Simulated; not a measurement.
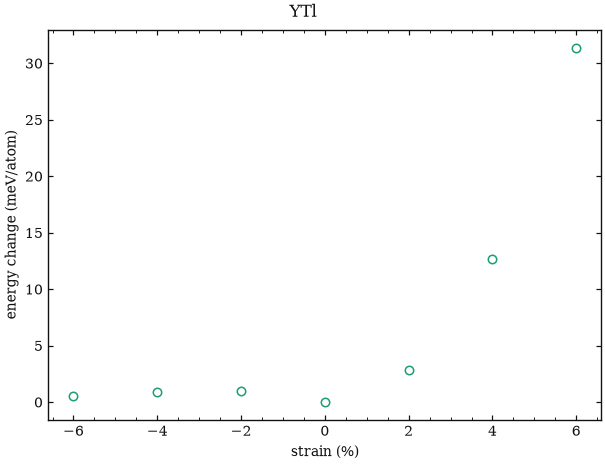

Plotted: energy change against strain for YTl, space group Pm-3m (No. 221).

Structure:
```xyz
2
Lattice="3.7358 0.0000 0.0000 0.0000 3.7358 0.0000 0.0000 0.0000 3.7358" Properties=species:S:1:pos:R:3 pbc="T T T"
Y     1.8679    1.8679    1.8679
Tl    0.0000    0.0000    0.0000
```

Method: energy, stress and cell of a relaxed crystal along a series of strains, atoms and what the cell freedom names relaxed within the symmetry; stress is positive in compression; plane waves with PAW datasets, Γ-centred k mesh; energies extrapolated to zero smearing. Level: PBEsol, no spin polarisation.

| setting | value |
| --- | --- |
| wave cutoff | 420 eV |
| k mesh | 14×14×14 |
| occupations | Gaussian |
| smearing width | 0.1 eV |
| strain kind | biaxial in the ab plane |
| cell freedom | length and tilt of c free |

From this curve and the settings, what does the calculation give for the volume change, c/a and stress xx at the same points?

The volume change goes from −0.68 % at strain −6 % to 4.57 % at 6 %, not monotonically. The c/a falls from 1.1958 at strain −6 % to 0.8780 at 6 %. The stress xx goes from 0.25 GPa at strain −6 % to −3.58 GPa at 6 %, not monotonically, with a high of 0.33 GPa at −2 %, and changes sign near −5 %, −3 % and 0 %.

```json
{"strain (%)": "-6", "volume change (%)": "-0.68", "c/a": "1.1958", "stress xx (GPa)": "0.25"}
{"strain (%)": "-4", "volume change (%)": "0.14", "c/a": "1.1318", "stress xx (GPa)": "-0.29"}
{"strain (%)": "-2", "volume change (%)": "-0.41", "c/a": "1.0582", "stress xx (GPa)": "0.33"}
{"strain (%)": "0", "volume change (%)": "0.00", "c/a": "1.0000", "stress xx (GPa)": "-0.08"}
{"strain (%)": "2", "volume change (%)": "0.99", "c/a": "0.9516", "stress xx (GPa)": "-0.93"}
{"strain (%)": "4", "volume change (%)": "2.62", "c/a": "0.9123", "stress xx (GPa)": "-2.20"}
{"strain (%)": "6", "volume change (%)": "4.57", "c/a": "0.8780", "stress xx (GPa)": "-3.58"}
```

Caveats: stress is not monotonic along the series.

Wall time of the runs with 2 atoms in the input: PBEsol single point, 5.5 s; PBEsol cell relaxation (6 runs), 51 to 79 s each. They ran on one thread of Arm Neoverse V1. Launch command: `dft run input.yaml --threads 1 --pin off --max-ram 2560MiB --backend cpu --events-out ev --progress --plain --runs-dir out`. Each time covers all that its run computed. The hosts were shared, and the program was a development build.
